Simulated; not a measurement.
## SiC: geometry relaxation (part 1 of 3)

SiC (slab, 40 atoms in the cell), computed with DFT PBE+D3(BJ), scalar-relativistic, plane waves, PAW, no spin polarisation.

The structure derives from an entry of the Crystallography Open Database. The input holds or restrains some coordinates. It belongs to a series of runs on one base structure; here: clean slab, lower planes held.

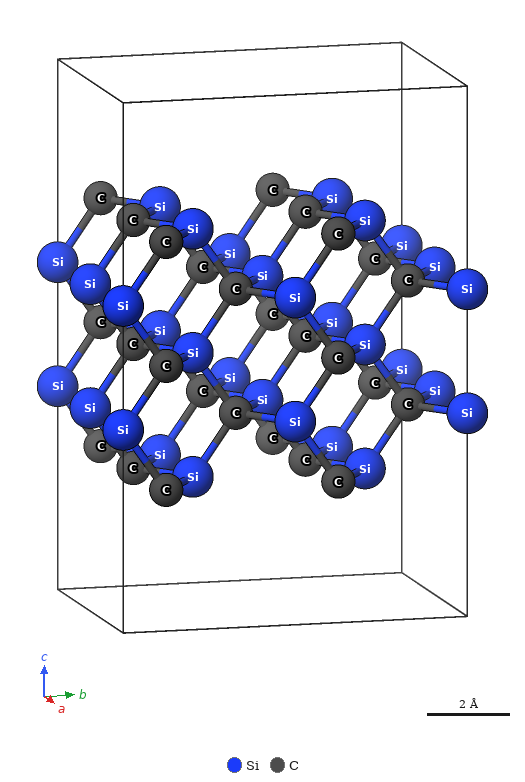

Fig. 1: The starting structure (ball-and-stick view of the cell of the calculation, with the vacuum cut short, seen slightly off an axis). An atom can appear more than once, as a periodic image. Near neighbours in the periodic cell (some may lie outside the picture): Si has 3 C at 1.88 Å; C has 3 Si at 1.88 Å; Si has 4 C at 1.88 Å; C has 4 Si at 1.88 Å.

Input:
```yaml
crystal:
  lattice:
    - [6.1499993395, 0.0, 0.0]
    - [0.0, 8.6974124746, 0.0]
    - [0.0, 0.0, 22.1499993395]
  atoms:
    - { symbol: Si, position: [0.25, 0.75, 0.3611738257] }
    - { symbol: Si, position: [0.25, 0.25, 0.3611738257] }
    - { symbol: Si, position: [0.75, 0.75, 0.3611738257] }
    - { symbol: Si, position: [0.75, 0.25, 0.3611738257] }
    - { symbol: C, position: [0.5, 0.125, 0.3611738257] }
    - { symbol: C, position: [0.5, 0.625, 0.3611738257] }
    - { symbol: C, position: [0.0, 0.125, 0.3611738257] }
    - { symbol: C, position: [0.0, 0.625, 0.3611738257] }
    - { symbol: Si, position: [0.5, 0.5, 0.4305869128] }
    - { symbol: Si, position: [0.5, 0.0, 0.4305869128] }
    - { symbol: Si, position: [0.0, 0.5, 0.4305869128] }
    - { symbol: Si, position: [0.0, 0.0, 0.4305869128] }
    - { symbol: C, position: [0.75, 0.875, 0.4305869128] }
    - { symbol: C, position: [0.75, 0.375, 0.4305869128] }
    - { symbol: C, position: [0.25, 0.875, 0.4305869128] }
    - { symbol: C, position: [0.25, 0.375, 0.4305869128] }
    - { symbol: Si, position: [0.75, 0.25, 0.5] }
    - { symbol: Si, position: [0.75, 0.75, 0.5] }
    - { symbol: Si, position: [0.25, 0.25, 0.5] }
    - { symbol: Si, position: [0.25, 0.75, 0.5] }
    - { symbol: C, position: [0.0, 0.625, 0.5] }
    - { symbol: C, position: [0.0, 0.125, 0.5] }
    - { symbol: C, position: [0.5, 0.625, 0.5] }
    - { symbol: C, position: [0.5, 0.125, 0.5] }
    - { symbol: Si, position: [0.0, 0.0, 0.5694130872] }
    - { symbol: Si, position: [0.0, 0.5, 0.5694130872] }
    - { symbol: Si, position: [0.5, 0.0, 0.5694130872] }
    - { symbol: Si, position: [0.5, 0.5, 0.5694130872] }
    - { symbol: C, position: [0.25, 0.375, 0.5694130872] }
    - { symbol: C, position: [0.25, 0.875, 0.5694130872] }
    - { symbol: C, position: [0.75, 0.375, 0.5694130872] }
    - { symbol: C, position: [0.75, 0.875, 0.5694130872] }
    - { symbol: Si, position: [0.25, 0.75, 0.6388261743] }
    - { symbol: Si, position: [0.25, 0.25, 0.6388261743] }
    - { symbol: Si, position: [0.75, 0.75, 0.6388261743] }
    - { symbol: Si, position: [0.75, 0.25, 0.6388261743] }
    - { symbol: C, position: [0.5, 0.125, 0.6388261743] }
    - { symbol: C, position: [0.5, 0.625, 0.6388261743] }
    - { symbol: C, position: [0.0, 0.125, 0.6388261743] }
    - { symbol: C, position: [0.0, 0.625, 0.6388261743] }
basis:
  ecutwfc: 420
kpoints:
  mp_grid: { grid: [3, 2, 1] }
hamiltonian:
  xc: pbe
  dispersion: d3bj
scf:
  occupations: { method: gaussian, width: 0.05 }
output:
  forces: true
  eigenvalues: true
  write_density: true
  write_potential: true
  elf: true
  volumetric_format: npy
relax:
  adjacent_minimum: "off"
  f_tol: 0.03
  max_steps: 70
  constraints: [{ sites: [0, 1, 2, 3, 4, 5, 6, 7, 8, 9, 10, 11, 12, 13, 14, 15] }]
efield:
  axis: 3
  dipole_correction: true
  ramp_width: 0.04
```

Run as:
```bash
dft run input.yaml --threads 4 --pin off --max-ram 10240MiB --backend cpu --events-out ev --progress --plain --runs-dir out
```

The program's output:
```
Engine: dft, x86_64-unknown-linux-gnu
Pseudopotentials: kind: paw
Pseudopotential: Si, paw, valence charge 4, recommended cutoff 420 eV (normal), Si.paw
Pseudopotential: C, paw, valence charge 4, recommended cutoff 420 eV (normal), C.paw
Functional definition: PBE
  parameter kappa = 0.804
  parameter beta = 0.06672455060314922
  exchange = pbe_x(kappa = kappa, mu = beta*pi^2/3)
  correlation = pbe_c(beta = beta)
Crystal: 40 atoms, lattice volume = 1184.783 Å³
Basis set: ecut = 420 eV, 23139 PW (Γ), exchange–correlation on 90×120×300 points (8 copies of the dense FFT grid, shifted against one another)
Bands: 120, of which v1, the nominal top of the filled ones, is band 80 counted from 1 (79 counted from 0)
Symmetry: 8 space group operations
k-points: 4 of 6
Non-local potential: Si, projectors of the file, l = 0: 2, l = 1: 2, l = 2: 2
Non-local potential: C, projectors of the file, l = 0: 2, l = 1: 2, l = 2: 1
PAW form: soft (Blöchl's): semilocal exchange-correlation on the pseudo side does not see the compensation charge
PAW one-centre angular grid: Si, 110 points (default); XC on 64 Gauss nodes
PAW one-centre angular grid: C, 110 points (default); XC on 64 Gauss nodes
Initial density: superposition of atomic densities (neutral atoms: chi_scale 0, normalization atom), corrected by the library's trained network
Initial wavefunctions: pseudopotential atomic-orbital guess
Functional: x = pbe(κ = 0.804, μ = 0.2195149727645171), c = pbe(β = 0.06672455060314922)
SCF iter   1: F=—  HF=-17727.586318 eV  |F-HF|=—  |Δ(HF+E_count)|=         —  Δρ=5.70e-3  dr2=7.60e-1  ethr=1.77e-3  p=0.000 e·Å  D=8.87e-14 V/Å  ΔV_dip=-0.00 eV  dr2_dipole=5.13e-7  V_vac-E_F(+/−)=4.96/4.96 eV  ⟨swp⟩=9.8  Hψ=2919  notcnv=0  defer=68
efield: sawtooth ramp at fractional position 0.9800 (placed from the atoms, in the widest stretch of the axis that holds none; the zero of the levels goes with the place), width 0.0400; the density the first Hamiltonian is built on has a dipole p = 0.000 e·Å; the dipole correction subtracts the counter field D = 8.87e-14 V/Å, which shifts the + side's vacuum level by -0.00 eV against the − side's; the planar-averaged density in the ramp window peaks in size at 1.5e-5 e/Å³
preconditioner: auto → LDOS  [insulator: Δε(μ)=0.139 eV  Ē_g=10.454 eV  σ=0.050 eV  W_gap=0.57  n_scr=142 (ndim 8)  ℏωp=13.6 eV  f_vac=0.548  D(μ)=11.29/eV (n_scr^D=44)  ε∞_Penn≈2.7  β→1.0]
SCF iter   2: F=—  HF=-17727.506048 eV  |F-HF|=—  |Δ(HF+E_count)|=   8.03e-2  Δρ=2.84e-3  dr2=1.77e-1  ethr=4.75e-4  p=0.000 e·Å  D=1.44e-5 V/Å  ΔV_dip=-0.00 eV  dr2_dipole=5.53e-7  V_vac-E_F(+/−)=4.85/4.85 eV  ⟨swp⟩=2.8  Hψ=862  notcnv=0  defer=126
SCF iter   3: F=—  HF=-17727.495519 eV  |F-HF|=—  |Δ(HF+E_count)|=   1.05e-2  Δρ=1.14e-3  dr2=2.85e-2  ethr=1.11e-4  p=0.000 e·Å  D=7.38e-6 V/Å  ΔV_dip=-0.00 eV  dr2_dipole=1.06e-7  V_vac-E_F(+/−)=4.91/4.91 eV  ⟨swp⟩=2.0  Hψ=615  notcnv=0  defer=126
SCF iter   4: F=—  HF=-17727.493668 eV  |F-HF|=—  |Δ(HF+E_count)|=   1.85e-3  Δρ=2.96e-4  dr2=2.15e-3  ethr=1.78e-5  p=0.000 e·Å  D=3.05e-6 V/Å  ΔV_dip=-0.00 eV  dr2_dipole=1.81e-8  V_vac-E_F(+/−)=4.92/4.92 eV  ⟨swp⟩=2.2  Hψ=669  notcnv=0  defer=126
SCF iter   5: F=—  HF=-17727.493237 eV  |F-HF|=—  |Δ(HF+E_count)|=   4.31e-4  Δρ=6.70e-5  dr2=8.50e-5  ethr=1.34e-6  p=0.000 e·Å  D=1.86e-6 V/Å  ΔV_dip=-0.00 eV  dr2_dipole=5.22e-9  V_vac-E_F(+/−)=4.93/4.93 eV  ⟨swp⟩=2.0  Hψ=567  notcnv=0  defer=126
SCF iter   6: F=—  HF=-17727.493251 eV  |F-HF|=—  |Δ(HF+E_count)|=   1.46e-5  Δρ=2.82e-5  dr2=2.46e-5  ethr=1.41e-8  p=0.000 e·Å  D=1.12e-6 V/Å  ΔV_dip=-0.00 eV  dr2_dipole=2.47e-9  V_vac-E_F(+/−)=4.93/4.93 eV  ⟨swp⟩=39.5  Hψ=7493  notcnv=0
SCF iter   7: F=-17727.493251 eV  HF=-17727.493250 eV  |F-HF|=8.79e-7  |Δ(HF+E_count)|=   1.49e-6  Δρ=9.22e-6  dr2=1.90e-6  ethr=1.41e-8  p=0.000 e·Å  D=6.52e-7 V/Å  ΔV_dip=-0.00 eV  dr2_dipole=1.01e-9  V_vac-E_F(+/−)=4.93/4.93 eV  ⟨swp⟩=17.8  Hψ=4508  notcnv=0
SCF 1 converged in 7 iterations: F = -17727.493251 eV  dr2 = 1.90e-6
  greatest PAW one-centre occupation: 0.652 electrons in one spin orbital (limit 2), on the C atom at site 39 (counted from 0), in its partial waves of l = 0
relax step   1: F+E_penalty+E_count = -17727.49325065 eV  Δ(F+E_penalty+E_count) = +0.000e0 eV  max|allowed force component| = 2.834e0 eV/Å  Δτ_max = 0.0000 Å  (7 SCF iters, dr2 threshold 2.25e-5 eV, accepted)
Initial density: handed on by an earlier stage of this run
Initial wavefunctions: those handed on with the density
iter 1 solved again at ethr=7.12e-4 eV; its pass at ethr=3.10e-3 eV (dr2=1.14e0 eV) is discarded
SCF iter   1: F=—  HF=-17729.589201 eV  |F-HF|=—  |Δ(HF+E_count)|=         —  Δρ=8.01e-3  dr2=1.13e0  ethr=7.12e-4  p=0.000 e·Å  D=6.54e-7 V/Å  ΔV_dip=-0.00 eV  dr2_dipole=2.25e-4  V_vac-E_F(+/−)=5.01/5.01 eV  ⟨swp⟩=1.2  Hψ=1762  notcnv=0  defer=126
efield: sawtooth ramp at fractional position 0.9800 (handed on by an earlier solve), width 0.0400; the density the first Hamiltonian is built on has a dipole p = 0.000 e·Å; the dipole correction subtracts the counter field D = 6.54e-7 V/Å, which shifts the + side's vacuum level by -0.00 eV against the − side's; the planar-averaged density in the ramp window peaks in size at 5.6e-8 e/Å³
preconditioner: auto → LDOS  [insulator: Δε(μ)=0.105 eV  Ē_g=10.556 eV  σ=0.050 eV  W_gap=0.86  n_scr=142 (ndim 8)  ℏωp=13.6 eV  f_vac=0.553  D(μ)=3.38/eV (n_scr^D=4)  ε∞_Penn≈2.7  β→1.0]
SCF iter   2: F=—  HF=-17729.691778 eV  |F-HF|=—  |Δ(HF+E_count)|=   1.03e-1  Δρ=8.51e-3  dr2=2.20e0  ethr=7.07e-4  p=0.061 e·Å  D=9.25e-3 V/Å  ΔV_dip=-0.20 eV  dr2_dipole=3.03e-1  V_vac-E_F(+/−)=4.77/4.97 eV  ⟨swp⟩=3.8  Hψ=839  notcnv=0  defer=126
SCF iter   3: F=—  HF=-17729.330381 eV  |F-HF|=—  |Δ(HF+E_count)|=   3.61e-1  Δρ=1.06e-3  dr2=1.13e-1  ethr=7.07e-4  p=0.011 e·Å  D=1.71e-3 V/Å  ΔV_dip=-0.04 eV  dr2_dipole=5.30e-2  V_vac-E_F(+/−)=4.96/4.99 eV  ⟨swp⟩=2.8  Hψ=839  notcnv=0  defer=126
SCF iter   4: F=—  HF=-17729.325226 eV  |F-HF|=—  |Δ(HF+E_count)|=   5.15e-3  Δρ=6.58e-4  dr2=1.19e-2  ethr=7.08e-5  p=-0.021 e·Å  D=-3.14e-3 V/Å  ΔV_dip=0.07 eV  dr2_dipole=1.88e-3  V_vac-E_F(+/−)=5.04/4.97 eV  ⟨swp⟩=2.8  Hψ=621  notcnv=0  defer=126
SCF iter   5: F=—  HF=-17729.324101 eV  |F-HF|=—  |Δ(HF+E_count)|=   1.13e-3  Δρ=2.44e-4  dr2=2.75e-3  ethr=7.45e-6  p=-0.025 e·Å  D=-3.83e-3 V/Å  ΔV_dip=0.08 eV  dr2_dipole=1.05e-3  V_vac-E_F(+/−)=5.07/4.98 eV  ⟨swp⟩=2.2  Hψ=678  notcnv=0  defer=126
SCF iter   6: F=—  HF=-17729.324128 eV  |F-HF|=—  |Δ(HF+E_count)|=   2.76e-5  Δρ=1.29e-4  dr2=4.78e-4  ethr=1.72e-6  p=-0.030 e·Å  D=-4.54e-3 V/Å  ΔV_dip=0.10 eV  dr2_dipole=1.13e-4  V_vac-E_F(+/−)=5.08/4.98 eV  ⟨swp⟩=2.5  Hψ=599  notcnv=0  defer=126
SCF iter   7: F=-17729.324046 eV  HF=-17729.324115 eV  |F-HF|=6.89e-5  |Δ(HF+E_count)|=   1.27e-5  Δρ=6.10e-5  dr2=9.93e-5  ethr=6.25e-8  p=-0.031 e·Å  D=-4.73e-3 V/Å  ΔV_dip=0.10 eV  dr2_dipole=2.28e-5  V_vac-E_F(+/−)=5.08/4.98 eV  ⟨swp⟩=30.2  Hψ=6425  notcnv=0
SCF 2 converged in 7 iterations: F = -17729.324046 eV  dr2 = 9.93e-5
[... from here on the iterations of each SCF are left out, up to the last one ...]
relax step   2: F+E_penalty+E_count = -17729.32404649 eV  Δ(F+E_penalty+E_count) = -1.831e0 eV  max|allowed force component| = 1.628e0 eV/Å  Δτ_max = 0.1999 Å  (7 SCF iters, dr2 threshold 1.00e-4 eV, accepted)
efield: sawtooth ramp at fractional position 0.9800 (handed on by an earlier solve), width 0.0400; the density the first Hamiltonian is built on has a dipole p = -0.031 e·Å; the dipole correction subtracts the counter field D = -4.73e-3 V/Å, which shifts the + side's vacuum level by +0.10 eV against the − side's; the planar-averaged density in the ramp window peaks in size at 6.2e-7 e/Å³
preconditioner: auto → LDOS  [insulator: Δε(μ)=0.107 eV  Ē_g=10.672 eV  σ=0.050 eV  W_gap=0.65  n_scr=142 (ndim 8)  ℏωp=13.6 eV  f_vac=0.559  D(μ)=12.01/eV (n_scr^D=52)  ε∞_Penn≈2.6  β→1.0]
SCF 3 converged in 8 iterations: F = -17729.886594 eV  dr2 = 1.06e-5
relax step   3: F+E_penalty+E_count = -17729.88659431 eV  Δ(F+E_penalty+E_count) = -5.625e-1 eV  max|allowed force component| = 4.854e-1 eV/Å  Δτ_max = 0.1881 Å  (8 SCF iters, dr2 threshold 1.00e-4 eV, accepted)
efield: sawtooth ramp at fractional position 0.9800 (handed on by an earlier solve), width 0.0400; the density the first Hamiltonian is built on has a dipole p = -0.128 e·Å; the dipole correction subtracts the counter field D = -1.96e-2 V/Å, which shifts the + side's vacuum level by +0.43 eV against the − side's; the planar-averaged density in the ramp window peaks in size at 1.2e-7 e/Å³
preconditioner: auto → LDOS  [metal: Δε(μ)=0.040 eV  Ē_g=10.642 eV  σ=0.050 eV  W_gap=0.40  n_scr=142 (ndim 8)  ℏωp=13.6 eV  f_vac=0.556  D(μ)=10.12/eV (n_scr^D=32)  β→1.0]
SCF 4 converged in 7 iterations: F = -17729.968121 eV  dr2 = 1.74e-5
relax step   4: F+E_penalty+E_count = -17729.96812075 eV  Δ(F+E_penalty+E_count) = -8.153e-2 eV  max|allowed force component| = 4.294e-1 eV/Å  Δτ_max = 0.0737 Å  (7 SCF iters, dr2 threshold 2.09e-5 eV, accepted)
efield: sawtooth ramp at fractional position 0.9800 (handed on by an earlier solve), width 0.0400; the density the first Hamiltonian is built on has a dipole p = -0.045 e·Å; the dipole correction subtracts the counter field D = -6.80e-3 V/Å, which shifts the + side's vacuum level by +0.15 eV against the − side's; the planar-averaged density in the ramp window peaks in size at 2.5e-7 e/Å³
preconditioner: auto → LDOS  [metal: Δε(μ)=0.032 eV  Ē_g=10.632 eV  σ=0.050 eV  W_gap=0.35  n_scr=142 (ndim 8)  ℏωp=13.6 eV  f_vac=0.557  D(μ)=12.77/eV (n_scr^D=60)  β→1.0]
SCF 5 converged in 6 iterations: F = -17729.995922 eV  dr2 = 5.55e-6
  greatest PAW one-centre occupation: 0.659 electrons in one spin orbital (limit 2), on the C atom at site 39 (counted from 0), in its partial waves of l = 0
relax step   5: F+E_penalty+E_count = -17729.99592236 eV  Δ(F+E_penalty+E_count) = -2.780e-2 eV  max|allowed force component| = 1.667e-2 eV/Å  Δτ_max = 0.0209 Å  (6 SCF iters, dr2 threshold 1.64e-5 eV, accepted)
iter 1 solved again at ethr=3.52e-9 eV; its pass at ethr=3.10e-3 eV (dr2=5.63e-6 eV) is discarded
SCF iter   1: F=—  HF=-17729.995949 eV  |F-HF|=—  |Δ(HF+E_count)|=         —  Δρ=1.84e-5  dr2=5.63e-6  ethr=3.52e-9  p=-0.060 e·Å  D=-9.20e-3 V/Å  ΔV_dip=0.20 eV  dr2_dipole=2.74e-8  V_vac-E_F(+/−)=5.18/4.98 eV  ⟨swp⟩=1.0  Hψ=1136  notcnv=0
efield: sawtooth ramp at fractional position 0.9800 (handed on by an earlier solve), width 0.0400; the density the first Hamiltonian is built on has a dipole p = -0.060 e·Å; the dipole correction subtracts the counter field D = -9.20e-3 V/Å, which shifts the + side's vacuum level by +0.20 eV against the − side's; the planar-averaged density in the ramp window peaks in size at 2.1e-7 e/Å³
preconditioner: auto → LDOS  [metal: Δε(μ)=0.012 eV  Ē_g=10.630 eV  σ=0.050 eV  W_gap=0.13  n_scr=142 (ndim 8)  ℏωp=13.6 eV  f_vac=0.557  D(μ)=13.09/eV (n_scr^D=60)  β→1.0]
SCF iter   2: F=—  HF=-17729.995924 eV  |F-HF|=—  |Δ(HF+E_count)|=   2.50e-5  Δρ=8.89e-6  dr2=2.50e-6  ethr=3.52e-9  p=-0.060 e·Å  D=-9.20e-3 V/Å  ΔV_dip=0.20 eV  dr2_dipole=4.00e-7  V_vac-E_F(+/−)=5.18/4.98 eV  ⟨swp⟩=2.0  Hψ=635  notcnv=0
SCF iter   3: F=—  HF=-17729.995924 eV  |F-HF|=—  |Δ(HF+E_count)|=   7.50e-7  Δρ=4.93e-6  dr2=6.15e-7  ethr=1.56e-9  p=-0.060 e·Å  D=-9.19e-3 V/Å  ΔV_dip=0.20 eV  dr2_dipole=1.28e-7  V_vac-E_F(+/−)=5.18/4.98 eV  ⟨swp⟩=2.0  Hψ=576  notcnv=0
SCF iter   4: F=—  HF=-17729.995925 eV  |F-HF|=—  |Δ(HF+E_count)|=   7.59e-7  Δρ=2.41e-6  dr2=2.15e-7  ethr=3.85e-10  p=-0.060 e·Å  D=-9.20e-3 V/Å  ΔV_dip=0.20 eV  dr2_dipole=5.06e-8  V_vac-E_F(+/−)=5.18/4.98 eV  ⟨swp⟩=2.0  Hψ=608  notcnv=0
SCF iter   5: F=-17729.995925 eV  HF=-17729.995925 eV  |F-HF|=1.01e-9  |Δ(HF+E_count)|=   1.85e-7  Δρ=7.33e-7  dr2=3.80e-8  ethr=6.25e-11  p=-0.060 e·Å  D=-9.20e-3 V/Å  ΔV_dip=0.20 eV  dr2_dipole=1.54e-8  V_vac-E_F(+/−)=5.18/4.98 eV  ⟨swp⟩=19.0  Hψ=4163  notcnv=0
SCF 6 converged in 5 iterations: F = -17729.995925 eV  dr2 = 3.80e-8
relax step   6: F+E_penalty+E_count = -17729.99592542 eV  Δ(F+E_penalty+E_count) = -3.058e-6 eV  max|allowed force component| = 1.676e-2 eV/Å  Δτ_max = 0.0000 Å  (5 SCF iters, accepted)
```

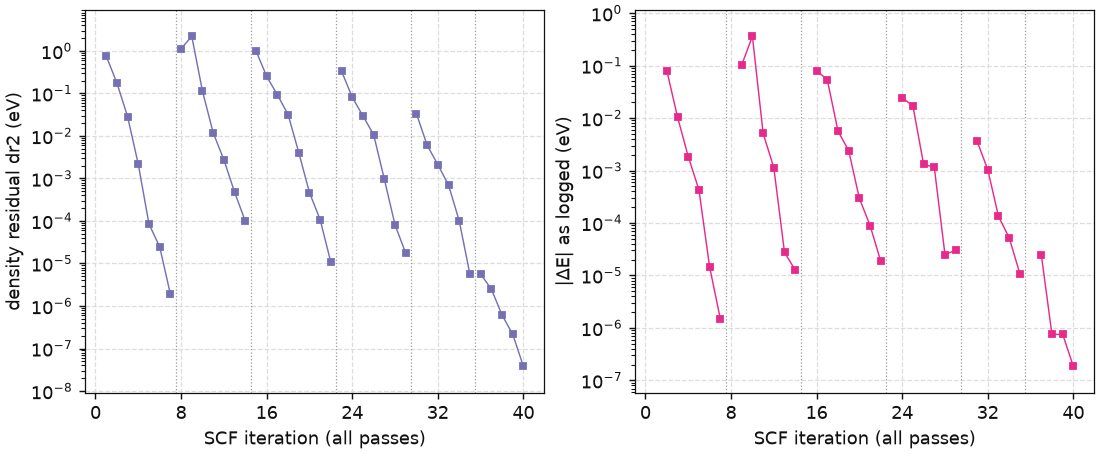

Fig. 2: Convergence of the self-consistent field: density residual dr2 and size of the energy change against the SCF iteration. The dotted lines part the SCF passes of the relaxation: geometry steps, rejected trials and re-solves on a re-selected basis. The 6 passes take 5 to 8 iterations each, 40 in all.

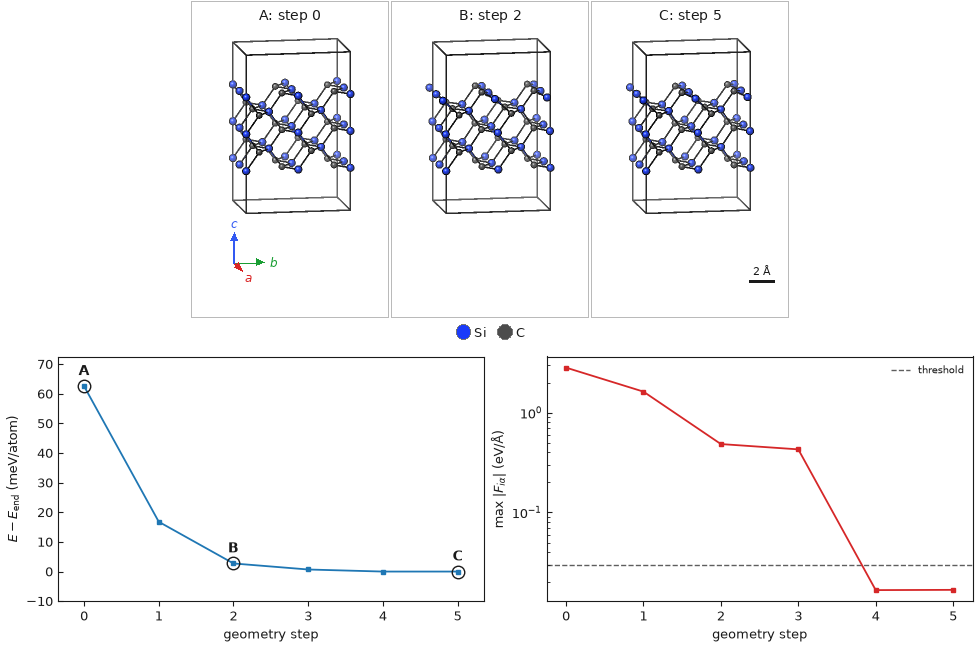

Fig. 3: Frames of the restrained relaxation (ball-and-stick view of the cell of the calculation, with the vacuum cut short (origin shifted), seen slightly off an axis) above the curves, on which the letters mark them (the first geometry is step 0 here and step 1 in the log).

A run of the PBE+D3(BJ) relaxation behind this (40 atoms in its input) took 45 s (wall time) on 4 threads of AMD EPYC 9R45 (Zen 5), with a peak memory of 2.4 GiB. The host was shared, so the time is rough. The program was a development build.
